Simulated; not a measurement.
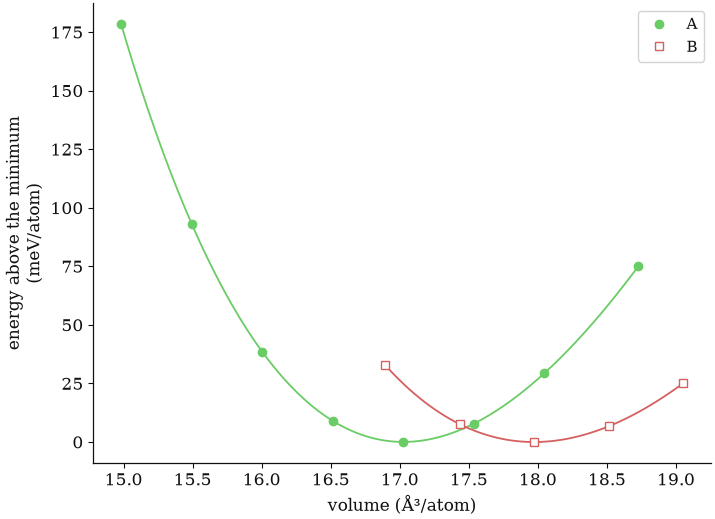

The figure compares two calculations of the energy above the minimum against volume, each curve from its own zero. The first is for Au, space group Fm-3m (No. 225).

The cell holds 1 atom.

Computed with an electronic-structure code: third-order Birch-Murnaghan fit to density functional energies at scaled volumes of the given relaxed cell, shape and atoms relaxed at each volume (as far as symmetry leaves them free); energies count from the fitted minimum; plane waves with PAW datasets, Γ-centred k mesh. Level: PBE, no spin polarisation.

wave cutoff 420 eV; k mesh 18×18×18; occupations Gaussian; smearing width 0.1 eV.

In the second, the level changes from PBE to PBEsol.

### Which of A and B is the second calculation, and what did the change do?

A. The equilibrium volume falls from 17.97 to 17.03 Å³/atom (−5.2 %) and the bulk modulus rises from 141 to 175 GPa (+24 %).

V0 and the bulk modulus come from third-order Birch–Murnaghan fits.

Run times: 13 of the runs behind this took 1.1 to 15 s of wall time each (median 1.5 s), on 1 to 4 threads of various AMD EPYC, Arm Neoverse and Intel Xeon processors. The hosts were shared, so the times are rough. The program was a development build.
